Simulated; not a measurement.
## MoSi2: a changed input and its effect

System: MoSi2 (P1, 3 atoms in the cell).
Method of run A: DFT PBE, scalar-relativistic, plane waves, PAW, no spin polarisation.

The structure derives from an entry of the Crystallography Open Database. Text and figures count atoms from 1; the logs count them from 0 in places.

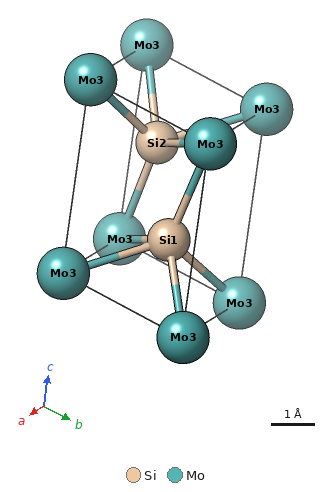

Fig. 1: The input geometry (ball-and-stick view of the reduced cell, seen slightly off an axis; atoms are numbered from 1 in the order of the input).

### Input, run A
```yaml
crystal:
  lattice:
    - [-1.6292985905, 1.6447189025, 3.986329331]
    - [1.599404558, -1.6051443392, 3.9579450681]
    - [1.6473536615, 1.6231994102, -3.9701595093]
  atoms:
    - { symbol: Si, position: [0.3438180985, 0.3306791399, 0.0030763225] }
    - { symbol: Si, position: [0.6670929366, 0.671723626, 0.0065803402] }
    - { symbol: Mo, position: [-0.0109110352, -0.0024027659, -0.0096566626] }
basis:
  ecutwfc: 420
kpoints:
  mp_grid: { grid: [14, 14, 14] }
hamiltonian:
  xc: pbe
scf:
  occupations: { method: gaussian, width: 0.15 }
output:
  forces: true
  stress: true
  eigenvalues: true
  write_density: true
  write_potential: true
  elf: true
  volumetric_format: npy
```

Launched with:
```bash
dft run input.yaml --threads 1 --pin off --max-ram 2560MiB --backend cpu --events-out ev --progress --plain --runs-dir out
```

Hardware: 1 thread of Intel Xeon (Sapphire Rapids), 32 GiB of memory available, shared host.

### Output, shortened to warnings, some set-up lines, iterations and results (run A)
```
Basis set: ecut = 420 eV, 845 PW (Γ), exchange–correlation on 64×64×64 points (8 copies of the dense FFT grid, shifted against one another)
Symmetry: 1 space group operations
k-points: 1376 of 2744 (time reversal used)
Initial density: superposition of atomic densities (neutral atoms: chi_scale 0, normalization atom), corrected by the library's trained network
[...]
SCF iter   1: F=—  HF=-6229.076178 eV  |F-HF|=—  |Δ(HF+E_count)|=         —  Δρ=4.13e-3  dr2=5.89e-3  ethr=1.77e-3  ⟨swp⟩=5.0  Hψ=115138  notcnv=0
SCF iter   2: F=—  HF=-6229.075790 eV  |F-HF|=—  |Δ(HF+E_count)|=   3.88e-4  Δρ=2.16e-3  dr2=1.47e-3  ethr=2.68e-5  ⟨swp⟩=1.3  Hψ=32389  notcnv=0
SCF iter   3: F=—  HF=-6229.075684 eV  |F-HF|=—  |Δ(HF+E_count)|=   1.06e-4  Δρ=4.91e-4  dr2=1.65e-4  ethr=6.69e-6  ⟨swp⟩=2.2  Hψ=34730  notcnv=0
SCF iter   4: F=—  HF=-6229.075656 eV  |F-HF|=—  |Δ(HF+E_count)|=   2.81e-5  Δρ=1.30e-4  dr2=6.03e-6  ethr=7.48e-7  ⟨swp⟩=2.4  Hψ=27807  notcnv=0
SCF iter   5: F=—  HF=-6229.075657 eV  |F-HF|=—  |Δ(HF+E_count)|=   7.21e-7  Δρ=2.27e-5  dr2=1.96e-7  ethr=2.74e-8  ⟨swp⟩=2.1  Hψ=28716  notcnv=0
SCF iter   6: F=-6229.075657 eV  HF=-6229.075657 eV  |F-HF|=5.09e-10  |Δ(HF+E_count)|=   2.15e-9  Δρ=4.08e-6  dr2=4.94e-9  ethr=4.55e-10  ⟨swp⟩=8.0  Hψ=128712  notcnv=0
SCF 1 converged in 6 iterations: F = -6229.075657 eV  dr2 = 4.94e-9
SCF converged after 6 iterations
Free energy (F): -6229.075657 eV
Harris-Foulkes:  -6229.075657 eV  (|F-HF|=5.09e-10)
Internal energy: -6229.072592 eV  (E = F + TS)
E sigma→0 (E₀):  -6229.074124 eV
Entropy (-TS):   -0.003065 eV (-1.022 meV/atom)
Fermi energy:    15.112719 eV
--- Per-component energies (eV) ---
  E_band       = -63.455690
  E_kinetic    = 527.191197
  E_local      = -1180.941751  (includes V_loc(G=0)·N_el)
  E_nonlocal   = 192.103594
  E_hartree    = 436.760923
  E_xc         = -296.906645
  E_vxc        = -326.737241  (∫ρ·V_xc dr)
  E_paw        = -4226.463221  (= ΣΔE_a)
  E_vpaw       = -148.591902  (= ΣTr[D̂ρ^β])
  E_aug_tail   = 0.000062  (compensation charges beyond the density's cutoff)
  E_ewald      = -1680.816752
  E_smearing   = -0.003065  (= −TS)
  E_closure    = 0.000000  (closes the sum)
  Σ components = -6229.075657   (vs F -6229.075657, Δ=0.00e0)
--- Forces (eV/Å), atoms counted from 1 ---
  atom   1  Si     0.15858720    -0.29248525    -0.00336425
  atom   2  Si    -0.15374600    -0.05507469    -0.23329943
  atom   3  Mo    -0.00484063     0.34756170     0.23666268
  max |Σ_I F_I| component: 1.76e-6 eV/Å
--- Stress (GPa, compression-positive) ---
       -5.462803      -1.875055       1.211245
       -1.875055      -7.243374      -1.550758
        1.211245      -1.550758      -6.059713
  P = ⅓ Tr σ = -6.2553 GPa (-62.553 kbar)
```

The input of run B differs as follows (lines with − go, lines with + come):
```diff
+  convergence: { dr2_threshold: 1.0e-20 }
+  max_iter: 60
-  write_density: true
-  write_potential: true
-  elf: true
-  volumetric_format: npy
```

Predict how the results change.

Both reach the same energy, so the change doesn't alter the result. The SCF takes 14 iterations against 6.

### Output, shortened to warnings, some set-up lines, iterations and results (run B)
```
Basis set: ecut = 420 eV, 845 PW (Γ), exchange–correlation on 64×64×64 points (8 copies of the dense FFT grid, shifted against one another)
Symmetry: 1 space group operations
k-points: 1376 of 2744 (time reversal used)
Initial density: superposition of atomic densities (neutral atoms: chi_scale 0, normalization atom), corrected by the library's trained network
[...]
SCF iter   1: F=—  HF=-6229.076178 eV  |F-HF|=—  |Δ(HF+E_count)|=         —  Δρ=4.13e-3  dr2=5.89e-3  ethr=1.77e-3  ⟨swp⟩=5.0  Hψ=115138  notcnv=0
SCF iter   2: F=—  HF=-6229.075790 eV  |F-HF|=—  |Δ(HF+E_count)|=   3.88e-4  Δρ=2.16e-3  dr2=1.47e-3  ethr=2.68e-5  ⟨swp⟩=1.3  Hψ=32389  notcnv=0
SCF iter   3: F=—  HF=-6229.075684 eV  |F-HF|=—  |Δ(HF+E_count)|=   1.06e-4  Δρ=4.91e-4  dr2=1.65e-4  ethr=6.69e-6  ⟨swp⟩=2.2  Hψ=34730  notcnv=0
SCF iter   4: F=—  HF=-6229.075656 eV  |F-HF|=—  |Δ(HF+E_count)|=   2.81e-5  Δρ=1.30e-4  dr2=6.03e-6  ethr=7.48e-7  ⟨swp⟩=2.4  Hψ=27807  notcnv=0
SCF iter   5: F=—  HF=-6229.075657 eV  |F-HF|=—  |Δ(HF+E_count)|=   5.56e-7  Δρ=2.27e-5  dr2=1.96e-7  ethr=2.74e-8  ⟨swp⟩=2.1  Hψ=28711  notcnv=0
[... 5 lines ...]
SCF iter  11: F=—  HF=-6229.075657 eV  |F-HF|=—  |Δ(HF+E_count)|=  1.82e-12  Δρ=4.92e-10  dr2=1.39e-16  ethr=1.16e-17 (applied; sched 1.00e-12)  ⟨swp⟩=2.9  Hψ=35970  notcnv=0
SCF iter  12: F=—  HF=-6229.075657 eV  |F-HF|=—  |Δ(HF+E_count)|=  1.82e-12  Δρ=8.34e-11  dr2=2.12e-18  ethr=9.19e-19 (applied; sched 1.00e-12)  ⟨swp⟩=2.4  Hψ=28147  notcnv=0
SCF iter  13: F=—  HF=-6229.075657 eV  |F-HF|=—  |Δ(HF+E_count)|=    0.00e0  Δρ=1.37e-11  dr2=8.67e-20  ethr=9.19e-19 (applied; sched 1.00e-12)  ⟨swp⟩=1.0  Hψ=20640  notcnv=0
SCF iter  14: F=-6229.075657 eV  HF=-6229.075657 eV  |F-HF|=9.09e-13  |Δ(HF+E_count)|=  9.09e-13  Δρ=3.21e-12  dr2=7.83e-21  ethr=1.00e-12  ⟨swp⟩=1.0  Hψ=26144  notcnv=0
SCF 1 converged in 14 iterations: F = -6229.075657 eV  dr2 = 7.83e-21
SCF converged after 14 iterations
Free energy (F): -6229.075657 eV
Harris-Foulkes:  -6229.075657 eV  (|F-HF|=9.09e-13)
Internal energy: -6229.072592 eV  (E = F + TS)
E sigma→0 (E₀):  -6229.074124 eV
Entropy (-TS):   -0.003065 eV (-1.022 meV/atom)
Fermi energy:    15.112730 eV
--- Per-component energies (eV) ---
  E_band       = -63.455374
  E_kinetic    = 527.190819
  E_local      = -1180.940236  (includes V_loc(G=0)·N_el)
  E_nonlocal   = 192.103391
  E_hartree    = 436.759807
  E_xc         = -296.906625
  E_vxc        = -326.737212  (∫ρ·V_xc dr)
  E_paw        = -4226.463057  (= ΣΔE_a)
  E_vpaw       = -148.591812  (= ΣTr[D̂ρ^β])
  E_aug_tail   = 0.000062  (compensation charges beyond the density's cutoff)
  E_ewald      = -1680.816752
  E_smearing   = -0.003065  (= −TS)
  E_closure    = 0.000000  (closes the sum)
  Σ components = -6229.075657   (vs F -6229.075657, Δ=0.00e0)
--- Forces (eV/Å), atoms counted from 1 ---
  atom   1  Si     0.15858391    -0.29248556    -0.00336831
  atom   2  Si    -0.15374304    -0.05508123    -0.23329382
  atom   3  Mo    -0.00484087     0.34756679     0.23666212
  max |Σ_I F_I| component: 5.50e-9 eV/Å
--- Stress (GPa, compression-positive) ---
       -5.462670      -1.875079       1.211266
       -1.875079      -7.243245      -1.550781
        1.211266      -1.550781      -6.059693
  P = ⅓ Tr σ = -6.2552 GPa (-62.552 kbar)
```

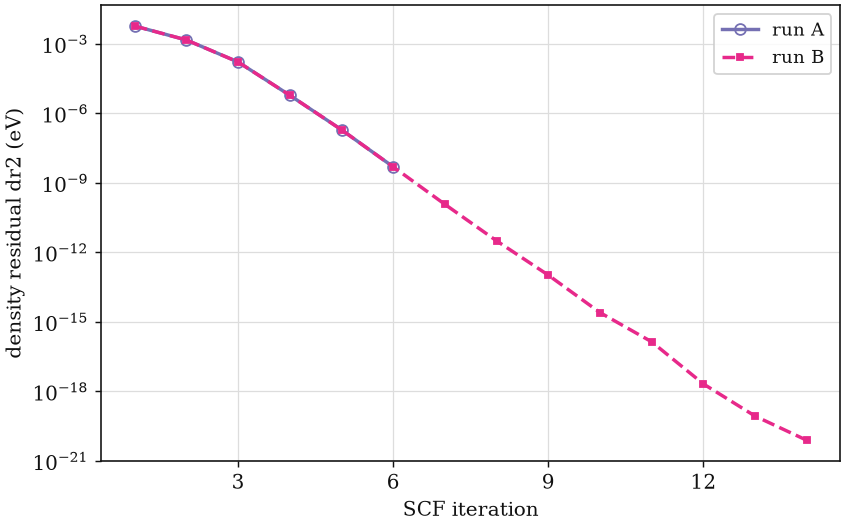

Fig. 2: Convergence of the two runs: density residual dr2 against the SCF iteration. Run A takes 6 iterations in all, and run B takes 14.

### The two runs side by side

| quantity | run A | run B |
| --- | --- | --- |
| outcome | converged | converged |
| free energy per atom (eV) | −2076.3586 | −2076.3586 |
| energy per atom, smearing taken to zero (eV) | −2076.3580 | −2076.3580 |
| gap on the mesh (eV) | 0.00 | 0.00 |
| pressure (GPa) | −6.26 | −6.26 |
| largest force (eV/Å) | 0.421 | 0.421 |
| SCF iterations | 6 | 14 |
| irreducible k-points | 1376 | 1376 |
| plane waves at Γ | 845 | 845 |
| wall time (shared host) | 82 s | 96 s |

For run A: The cell is under a tension of 6.3 GPa at this level, so it is not at its volume of zero pressure. For run B: The input was spoiled on purpose: an extremely tight threshold (`scf.convergence.dr2_threshold`). The threshold was met all the same, at the cost of more iterations.
